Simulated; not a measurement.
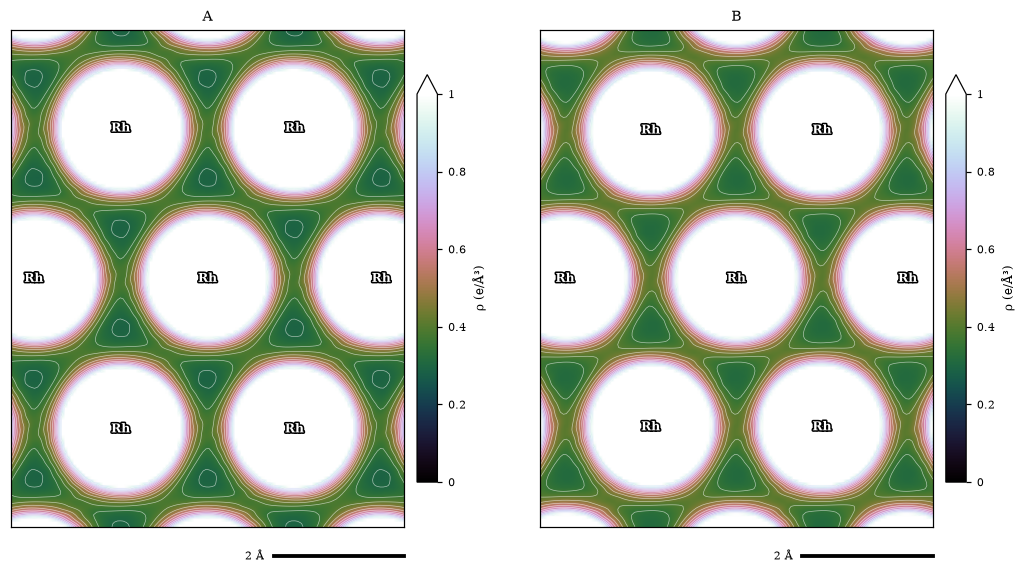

Rh. The valence charge density (pseudo) of two cells that differ in size, on the (001) plane of each (indices in the axes of the calculation cell), at one length scale and on one colour scale; one has 12.9 and the other 13.4 Å³ an atom.

Theory: Kohn-Sham DFT of a periodic cell, HSEsol, built-in PAW.

Core electrons are frozen (PAW), and the valence fields are smoothed inside the atomic spheres.

Question: Which is the denser cell? Describe the effect of the change.

Answer: Panel B is the smaller cell, by 4 % in volume. From the larger cell to the smaller, Rh–Rh goes from 2.67 to 2.63 Å, and the density at its midpoint from 0.38 to 0.41 e/Å³; the pressure goes from −4.0 to 10 GPa.

Cost: of two timed runs behind this (HSEsol single point), the shorter took 5.7 s of wall time and the longer 5.8 s, on 2 threads of Arm Neoverse V1. The hosts were shared, and the program was a development build.
